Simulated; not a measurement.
```cif
data_structure
_symmetry_space_group_name_H-M 'P 1'
_symmetry_Int_Tables_number 1
_cell_length_a 3.8222
_cell_length_b 3.8222
_cell_length_c 8.5613
_cell_angle_alpha 90.000
_cell_angle_beta 90.000
_cell_angle_gamma 90.000
_cell_volume 125.08
loop_
_atom_site_label
_atom_site_type_symbol
_atom_site_fract_x
_atom_site_fract_y
_atom_site_fract_z
_atom_site_occupancy
Ti1 Ti 0.00000 0.00000 0.00000 1
Ti2 Ti 0.50000 0.50000 0.50000 1
Al1 Al 0.50000 0.00000 0.25000 1
Al2 Al 0.00000 0.50000 0.75000 1
Al3 Al 0.00000 0.50000 0.25000 1
Al4 Al 0.50000 0.00000 0.75000 1
Al5 Al 0.00000 0.00000 0.50000 1
Al6 Al 0.50000 0.50000 0.00000 1
```

Space group I4/mmm; a cell that goes back to a database of computed crystals (as listed there, or changed since), not necessarily the ambient phase.

Level of theory: Kohn-Sham DFT of a periodic cell, PBEsol, built-in PAW.

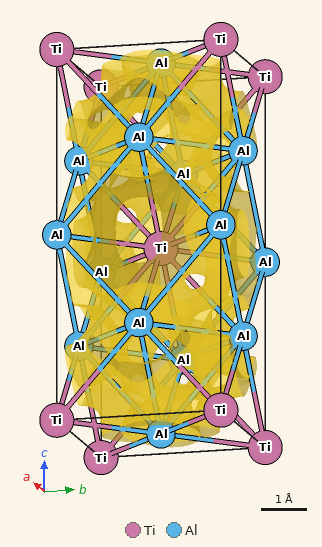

TiAl$_{3}$. Isosurface of the ELF at 0.6 (yellow), seen at an oblique angle. Core shells and regions of very low density are left out. Sticks mark near contacts.

Core electrons are frozen (PAW), and the valence fields are smoothed inside the atomic spheres.

Q: Identify the bonds, lone pairs and shells in this picture.

A: At this value the surface marks out one network that runs through the whole crystal, counted in one cell of 8 atoms. Regions shared between cells count once. Along the contacts the grid gives the following. Ti–Al (2.70 Å): the ELF is about 0.35 at the midpoint. Al–Al (2.70 Å): the ELF peaks at about 0.70 between the atoms.

Q: Metal or insulator at this level of theory?

A: It is metallic or semimetallic at this level of theory: no gap opens.

A run of the PBEsol single point behind this (4 atoms in its input) needed 6.7 s of wall time on one thread of Intel Xeon at 2.3 GHz, with a peak memory of 0.45 GiB. The command was `dft run input.yaml --threads 1 --pin off --max-ram 3584MiB --backend cpu --events-out ev --progress --plain --runs-dir out`. The host was shared, so the time is rough. The program was a development build.
